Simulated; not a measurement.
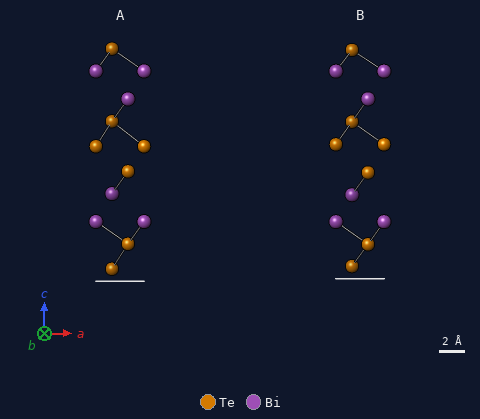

Two geometries of a slab of composition Bi2Te3 (cut from the R-3m phase), drawn at one scale. One is the start of a relaxation, the other its converged end. A ball-and-stick model of the 1 × 2 repeat of the cell, outlined in the plane, without the vacuum, seen along the b axis.

Method: DFT PBE, scalar-relativistic, plane waves, PAW. (plane-wave cutoff 420 eV; k-point mesh 9 × 9 × 1; occupations gaussian; smearing width 0.1 eV; no spin polarisation; dipole correction; atoms relaxed in a fixed cell; force threshold 0.02 eV/Å; at most 60 steps)

Question: Which one is relaxed?

Answer: Structure B is the relaxed one. The slab is the (0 0 1) face of Bi2Te3. Over 4 geometry steps the energy falls by 0.202 eV per cell of the calculation. Largest force component: 0.74 eV/Å at the start, 0.0059 eV/Å at the end. The atom that moves furthest relative to the structure's centre is a Te atom (0.22 Å along the normal (+c)). Largest moves by element: Te 0.22 Å, Bi 0.09 Å. The cell stays as it was. Some distances before and after: Te–Te 3.272 → 3.119 Å, Te–Te 3.272 → 3.158 Å, Bi–Te 3.141 → 3.094 Å, Bi–Te 3.141 → 3.166 Å. Among the angles between lasting bonds that change: Te–Te–Te 86.1° → 91.5°, Te–Te–Te 86.1° → 90.1°, Te–Te–Bi 176.8° → 179.8°. The run took 2.1 min on 4 threads of Arm Neoverse V1, on a shared host, peak memory 1.6 GiB.
